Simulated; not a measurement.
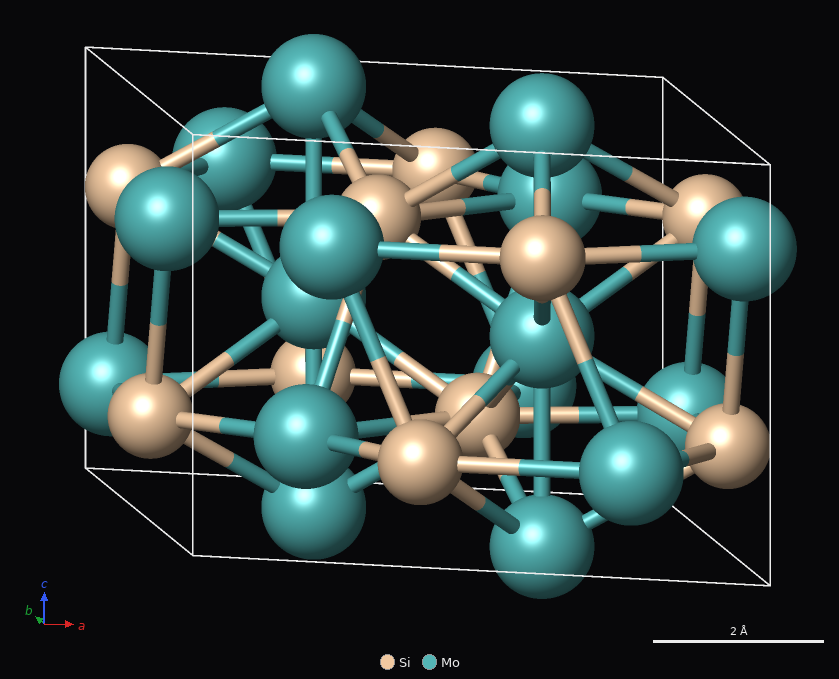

Ball-and-stick drawing of the structure, looking slightly off an axis. Atoms at the boundary of the conventional unit cell (the box) are drawn once for each face, edge or corner they touch.

Lattice: a = 7.269 Å, b = 7.269 Å, c = 5.035 Å, α = 90.00°, β = 90.00°, γ = 120.00°.

The composition is Si$_{3}$Mo$_{5}$.

### What is the Hermann-Mauguin symbol of the space group?

P6_3/mcm (No. 193), with Si on 6g, Mo on 4d and Mo on 6g.

### Is the bonded network molecular, chain-like, layered or three-dimensional?

The bonds build a three-dimensional framework.

The structure comes from a structure listed in the Materials Project. The geometry was optimised with the program, DFT r2SCAN, scalar-relativistic, plane waves, PAW.

Time and hardware: the r2SCAN cell relaxation behind this needed 5.5 min of wall time on one thread of Intel Xeon Platinum 8488C (Sapphire Rapids). Shared host; development build.
